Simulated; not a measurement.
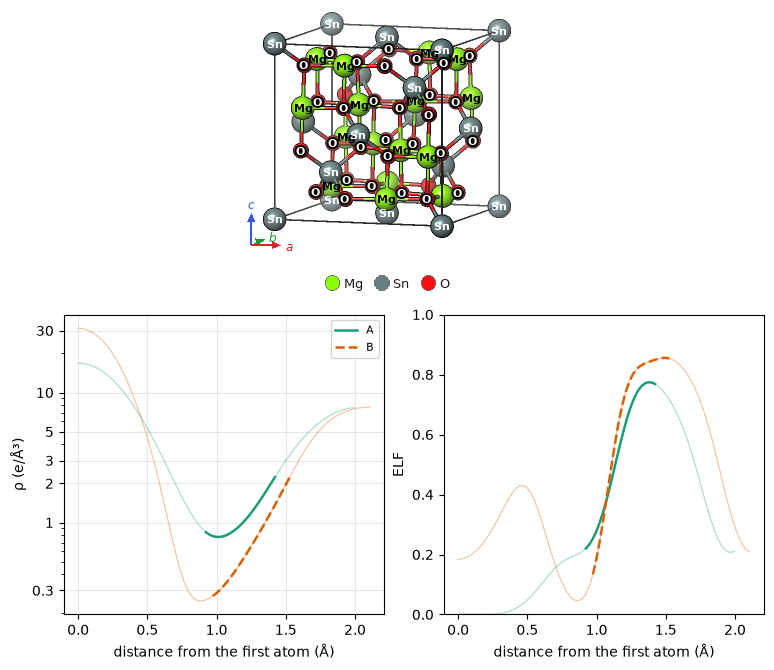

The picture shows: Mg2SnO4. Valence pseudo-density and ELF along straight lines between neighbouring atoms. Thin, pale parts lie inside the atomic spheres. The structure is drawn too.

Space group Fd-3m; a structure from a database of computed crystals, not necessarily the ambient phase.

Theory: DFT, PBE, plane-wave PAW, default files, with spin-orbit coupling.

In a PAW calculation such maps are meaningful between the atoms, not at the nuclei.

> Which curve belongs to which contact (Mg–O and Sn–O)? The first atom named is at distance zero.

Curve A: Sn–O (2.00 Å): the density is about 0.77 e/Å³ at the midpoint; the ELF peaks at about 0.75 in the valence shell of O, 0.6 Å from its nucleus, and is about 0.30 at the midpoint (no localised pair shows between them). Curve B: Mg–O (2.10 Å): the density is about 0.33 e/Å³ at the midpoint; the ELF peaks at about 0.85 in the valence shell of O, 0.6 Å from its nucleus, and is about 0.35 at the midpoint: a closed-shell, largely ionic contact.

Time and hardware: the run behind this (14 atoms in its input) took 48 s of wall time on one thread of Intel Xeon 6975P-C (Granite Rapids). Launch command: `dft run input.yaml --threads 1 --pin off --max-ram 2560MiB --backend cpu --events-out ev --progress --plain --runs-dir out`. The host was shared, and the program was a development build.
